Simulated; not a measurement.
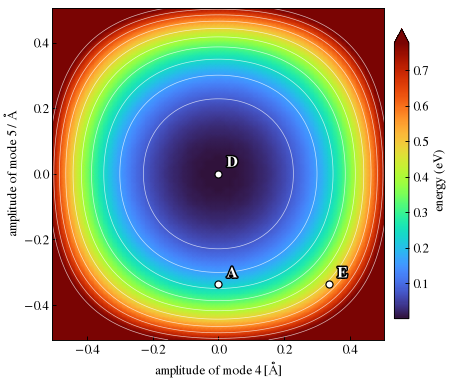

Cu3Sb (Fm-3m, No. 225; 4 atoms in the cell). The energy is mapped over two normal modes frozen in (zone-centre modes of the 4-atom cell of this scan). First axis: amplitude of mode 4 (83 cm⁻¹), largest displacement. Second axis: amplitude of mode 5 (83 cm⁻¹), largest displacement. Nothing is relaxed (the cell and all other modes fixed). The grid has 7 × 7 points; 10 points were computed and 39 follow by symmetry. Points are written as (first, second). All energies are given in eV per cell relative to the lowest grid point. All numbers below come from an electronic-structure code, DFT PBEsol, scalar-relativistic, plane waves, PAW. Settings: cutoff 520 eV, k-mesh 12×12×12, gaussian smearing 0.15 eV, no spin polarisation.

The picture shows a smooth colour map with a few white contour lines, one colour for all values above the top of the scale, lettered points. Between grid points the surface is interpolated.

Is E the lowest point of the computed grid?

Answer. No. E lies 0.51 eV above the lowest grid point, which is at (0.000 Å, 0.000 Å).

What kind of point is each of D, E: minimum, saddle, maximum or slope?

Answer. D: minimum; E: on a slope. (In these two coordinates alone; a stationary point may lie a little off the grid point.)

Rank the lettered points by energy, lowest first.

Answer. D (0.00 eV), A (0.22 eV), E (0.51 eV).

Timing: the run behind this (4 atoms in its input) needed 7.2 min of wall time on 2 threads of Intel Xeon Platinum 8259CL (Skylake/Cascade Lake). Launch command: `dft run input.yaml --threads 2 --pin off --max-ram 4096MiB --backend cpu --events-out ev --progress --plain --runs-dir out`. The host was shared, so the time is rough. The program was a development build.
